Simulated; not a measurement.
Take the following structure.

```xyz
8
Lattice="5.6913 0.0000 0.0000 0.0000 5.6913 0.0000 0.0000 0.0000 5.6913" Properties=species:S:1:pos:R:3 pbc="T T T"
In    2.8457    0.0000    0.0000
As    0.0000    0.0000    0.0000
In    2.8457    2.8457    2.8457
As    0.0000    2.8457    2.8457
In    0.0000    0.0000    2.8457
As    2.8457    0.0000    2.8457
In    0.0000    2.8457    0.0000
As    2.8457    2.8457    0.0000
```

Say what kind of structure these coordinates give.

The formula is InAs. It is face-centred cubic, space group Fm-3m (No. 225). The prototype is rock salt (NaCl type). Atoms per cell: 8 (4 In, 4 As). The polyhedra are InAs6 octahedra; they share corners and edges. Each In atom has six As in an octahedral arrangement at 2.85 Å around it. Each As atom has six In in an octahedral arrangement at 2.85 Å around it. The bonds build a three-dimensional framework.

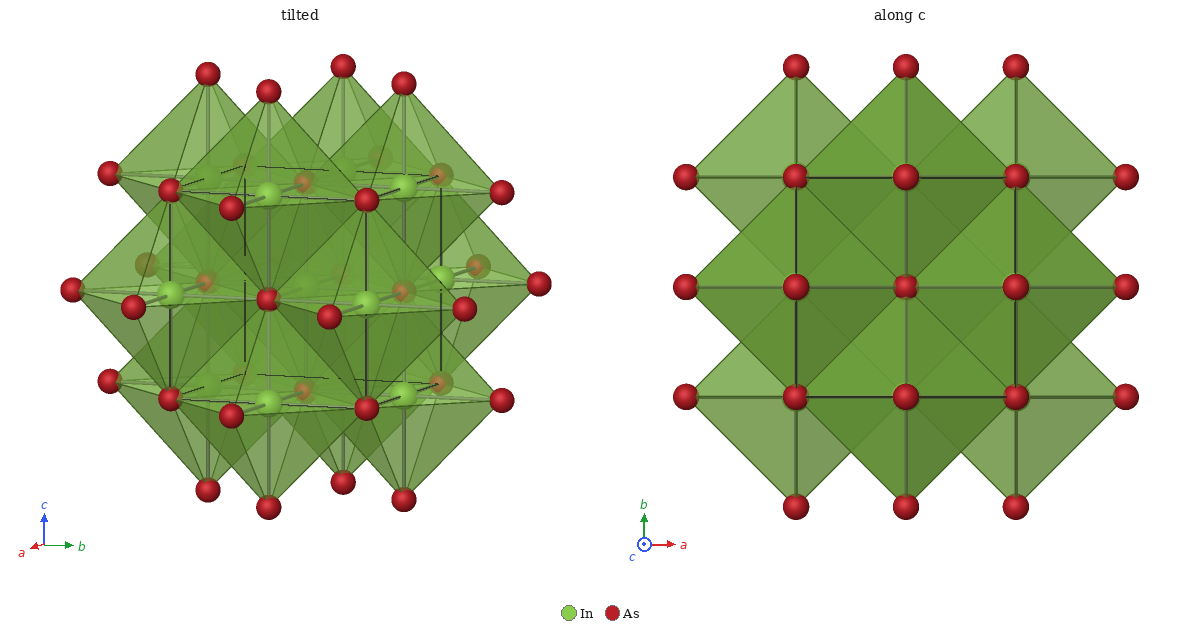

This polyhedral model is shown slightly off an axis and along the c axis. The parallelepiped is the conventional unit cell. A few atoms beyond the faces are included.

The cell started as a structure listed in the Materials Project. The cell was then strained or its atoms displaced on purpose. It was run through an electronic-structure code as a DFT input.

Cost: the PBEsol single point behind this (2 atoms in its input) took 9 s on one thread (processor not recorded). The command was `dft run input.yaml --threads 1 --pin off --max-ram 1331MiB --backend cpu --events-out ev --progress --plain --runs-dir out`. The program was a development build.
